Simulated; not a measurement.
ZnS: several calculations on one system

**1. Relaxation**

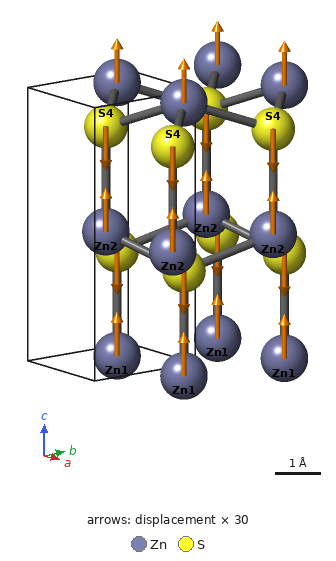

This is a relaxation of crystalline ZnS (set up in P6_3mc). The starting structure is drawn; orange arrows show the displacements (the part carried along by the change of the cell is left out), 30 times their true length.

A ball-and-stick model of the cell of the calculation, repeated 2 × 2 × 1 with one cell outlined, seen slightly off an axis.

The calculation used DFT PBEsol, scalar-relativistic, plane waves, PAW. (plane-wave cutoff 420 eV; k-point mesh 12 × 12 × 6; occupations gaussian; smearing width 0.02 eV; no spin polarisation; cell and atoms relaxed; force threshold 0.005 eV/Å; at most 80 steps)

What did the optimiser do to the structure, and how much energy did it gain?

After 3 accepted moves (4 points after the start) the energy has fallen by 6.9 meV per atom. The largest force component goes from 0.31 to 0.00022 eV/Å. Pressure: −1.29 GPa at the start and 0.01 GPa at the end. At 1 point the geometry stayed and the basis and grid were re-selected for the new cell (energy shift of 0.1 meV per atom at most each time). The largest moves relative to the cell, 0.034 Å, are those of Zn and S atoms. By element the largest moves are Zn 0.034 Å, S 0.034 Å. The volume changes by −1.9 %, with a = b 3.811 → 3.782 Å (−0.8 %), c 6.234 → 6.209 Å (−0.4 %). Near-neighbour distances that change, for instance: S–Zn 2.400 → 2.323 Å, S–Zn 2.314 → 2.319 Å. The space group stays P6_3mc (No. 186).

**2. Relaxation**

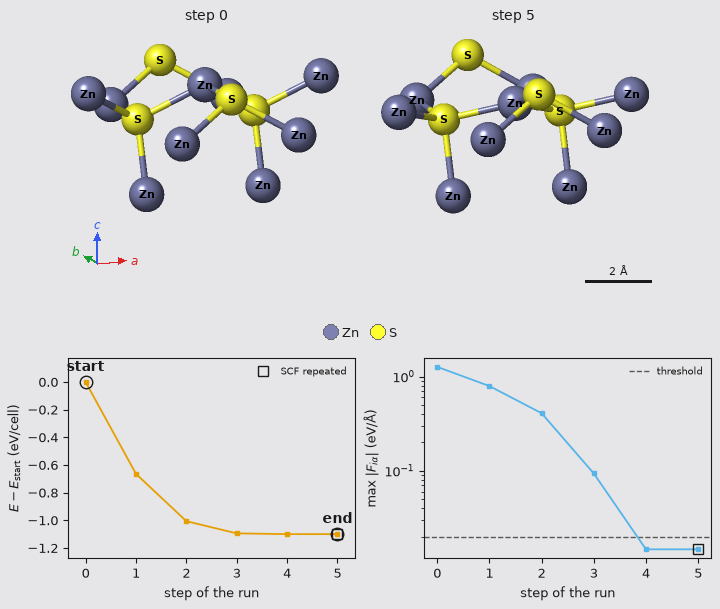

First and last geometry of a relaxation of a slab of composition ZnS (cut from the P6_3mc phase), with the history of the run. Style: ball-and-stick. Shown: the atoms within 4.2 Å of the atom that moves most (axes of the 2 × 1 repeat of the cell, outlined in the plane, without the vacuum (origin shifted)), slightly off an axis.

Case: (1 0 0) slab, atoms relaxed. The slab is the (1 0 0) face of ZnS.

Computed with DFT PBEsol, scalar-relativistic, plane waves, PAW. (plane-wave cutoff 420 eV; k-point mesh 7 × 5 × 1; occupations gaussian; smearing width 0.05 eV; no spin polarisation; dipole correction; atoms relaxed in a fixed cell; force threshold 0.02 eV/Å; at most 60 steps)

Read the history and describe the run.

It converged. The energy falls by 1.099 eV per cell of the calculation in 4 accepted moves (5 points after the start). Largest force component: 1.3 eV/Å at the start, 0.015 eV/Å at the end. 1 step only repeated the SCF at the same geometry. The largest moves relative to the layer's centre, 0.60 Å, are those of Zn atoms. Largest moves by element: Zn 0.60 Å, S 0.18 Å. The cell stays as it was. Among the contacts that change: S–Zn 2.323 → 2.197 Å, S–Zn 2.323 → 2.381 Å, S–Zn 2.319 → 2.277 Å, S–Zn 2.319 → 2.355 Å. Among the angles between lasting bonds that change: Zn–S–Zn 109.2° → 94.2°, Zn–S–Zn 109.7° → 95.7°, S–Zn–S 109.7° → 123.4°. The run took 4.6 min on 2 threads of Arm Neoverse V2, with other jobs on the host, peak memory 1.2 GiB.

**3. A change**

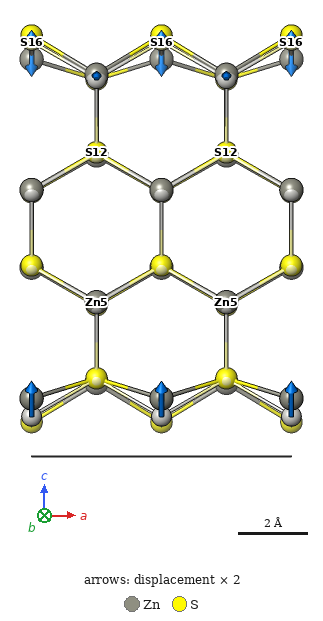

A (1 0 0) slab of ZnS as cut from the relaxed bulk, drawn pale, and a changed version of it, drawn solid. The blue arrows show how the atoms are displaced, magnified 2 times. A ball-and-stick model of the 2 × 1 repeat of the cell, outlined in the plane, without the vacuum, seen along the b axis.

These are results of an electronic-structure code, DFT PBEsol, scalar-relativistic, plane waves, PAW, not measurements. (plane-wave cutoff 420 eV; occupations gaussian; no spin polarisation) The k-mesh is chosen for each cell (12×12×6, 7×5×1). Smearing widths differ between the runs.

Question: Describe the change and its computed effect.

Answer: The atoms of the slab are relaxed at the bulk's in-plane cell. The surface energy (mean of the two faces) falls from 0.86 to 0.48 J/m². The top spacing, between the ZnS and ZnS planes, goes from 1.09 to 0.86 Å (−20.9 %), the bottom one (ZnS to ZnS) from 1.09 to 0.86 Å (−20.9 %). The top plane rumples by 0.69 Å. The cell stays as it was. The largest moves relative to the layer's centre, 0.60 Å, are those of Zn atoms. Largest moves by element: Zn 0.60 Å, S 0.18 Å. Among the bonded contacts that change: S–Zn 2.320 → 2.197 to 2.381 Å.
